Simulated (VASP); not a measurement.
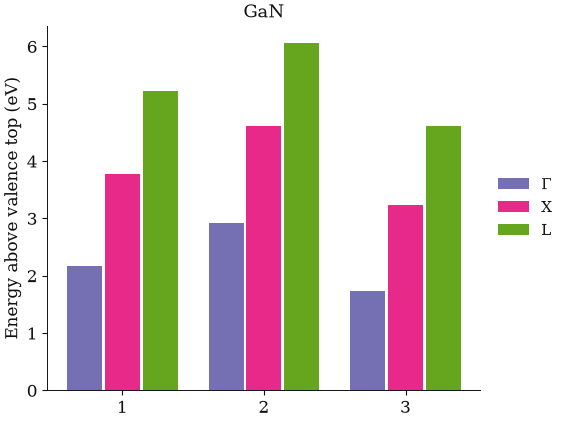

Lowest conduction level at each named k point, counted from the valence-band top at Γ, by several methods on one cell of zincblende GaN, space group F-43m, 2 atoms in the primitive cell; cubic a = 4.494 Å. All runs are without spin-orbit coupling and carry no moments.

Which column is which method? They are r2SCAN, TB-mBJ and PBEsol.

Answer. 1 is r2SCAN; 2 is TB-mBJ; 3 is PBEsol.

```
method  program  Γ (eV)  X (eV)  L (eV)
PBEsol     VASP    1.74    3.23    4.62
r2SCAN     VASP    2.17    3.77    5.22
TB-mBJ     VASP    2.92    4.62    6.06
```

Does TB-mBJ shift these levels rigidly from PBEsol?

Answer. The shifts are +1.18 eV at Γ, +1.39 eV at X and +1.44 eV at L: a spread of 0.26 eV on a mean of 1.34 eV, so one shift describes them only roughly.

Settings. PBEsol: VASP PAW PBE potentials, release 64 (Ga_d, N), 10×10×10 k mesh, 520 eV cutoff, Gaussian smearing of 0.02 eV (VASP 6.6.1). r2SCAN: VASP PAW PBE potentials, release 64 (Ga_d, N), 10×10×10 k mesh, 520 eV cutoff, Gaussian smearing of 0.02 eV (VASP 6.6.1). TB-mBJ: VASP PAW PBE potentials, release 64 (Ga_d, N), 10×10×10 k mesh, 520 eV cutoff, Gaussian smearing of 0.02 eV (VASP 6.6.1).

The PAW data sets were made with another functional. The usual form of GaN is wurtzite. The cell was derived from a database entry in an earlier step, so it needn't be the measured one. LDA, GGA and most meta-GGA functionals understate gaps. TB-mBJ: this is a model potential built to give gaps, with no total energy.

Wall time of the runs with 2 atoms in the input: PBEsol band structure, 21 s; TB-mBJ band structure, 78 s; r2SCAN band structure, 90 s. They ran on one MPI rank of Intel Xeon Platinum 8488C (Sapphire Rapids). Launch command: `mpirun -np 1 vasp_std > vasp.out`. Each time covers all that its run computed. The hosts were shared with other jobs.
